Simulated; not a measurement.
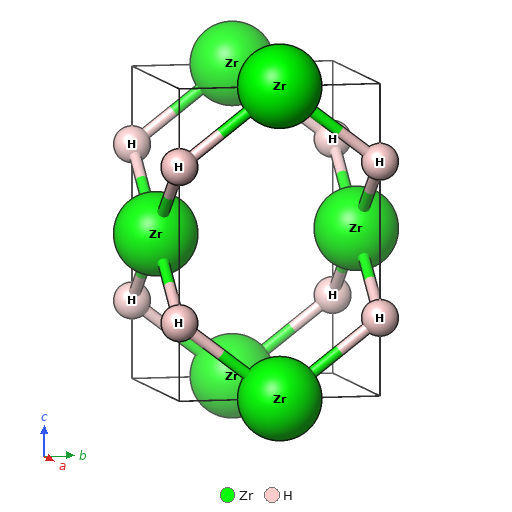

System: ZrH, space group P4_2/mmc (No. 131). The picture shows the cell.

Starting cell:
```yaml
crystal:
  lattice:
    - [3.24279, 0.00000, 0.00000]
    - [0.00000, 3.24279, 0.00000]
    - [0.00000, 0.00000, 4.94800]
  atoms:
    - { symbol: Zr, position: [0.00000, 0.50000, 0.00000] }
    - { symbol: Zr, position: [0.50000, 0.00000, 0.50000] }
    - { symbol: H, position: [0.00000, 0.00000, 0.75000] }
    - { symbol: H, position: [0.00000, 0.00000, 0.25000] }
```

Computed with an electronic-structure code: deformation of a crystal at fixed volume, lengths along the axis scaled against those across it, fractional coordinates fixed, by plane-wave density functional theory with PAW datasets, free energies less that of the undisturbed cell, pressure positive in compression; scalar-relativistic. Level: PBEsol, no spin polarisation.

wave cutoff 420 eV; k mesh 16×16×12; occupations Gaussian; smearing width 0.15 eV; k shift (0, 0, 0) (mesh steps); start as given; path tetragonal; axis direction (0, 0, 1) (Cartesian unit vector).

Predict the energy change and pressure against relative axial ratio. The relative axial ratio takes the values 0.80, 0.85, 0.92, 0.96, 1.00, 1.05, 1.10, 1.20, 1.30.

The energy change is 35 meV/atom at relative axial ratio 0.80 and 143 meV/atom at 1.30; the lowest computed point is at relative axial ratio 1.00 (0 meV/atom). The pressure goes from −3.218 GPa at relative axial ratio 0.80 to −4.106 GPa at 1.30, not monotonically, with a high of −2.095 GPa at 0.92.

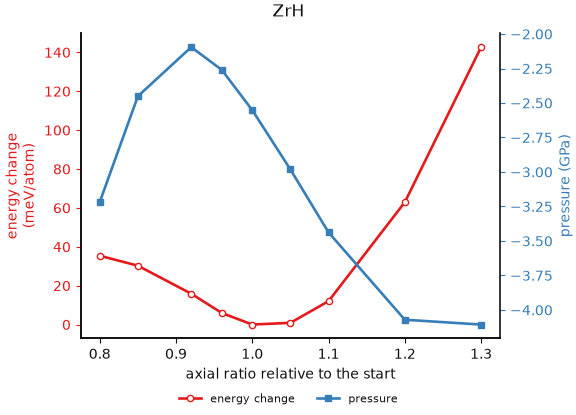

Note: reference crystal is not relaxed; the atomic fractions, and in a volume scan the shape, are frozen while scaling, which makes layered, chain and framework solids too stiff.

Cost: 9 of the runs behind this (PBEsol single point; inputs of 4 atoms) took 11 to 18 s of wall time each (median 12 s), on one thread of Arm Neoverse V1. Launch command: `dft run input.yaml --threads 1 --pin off --max-ram 2560MiB --backend cpu --events-out ev --progress --plain --runs-dir out`. The hosts were shared, and the program was a development build.
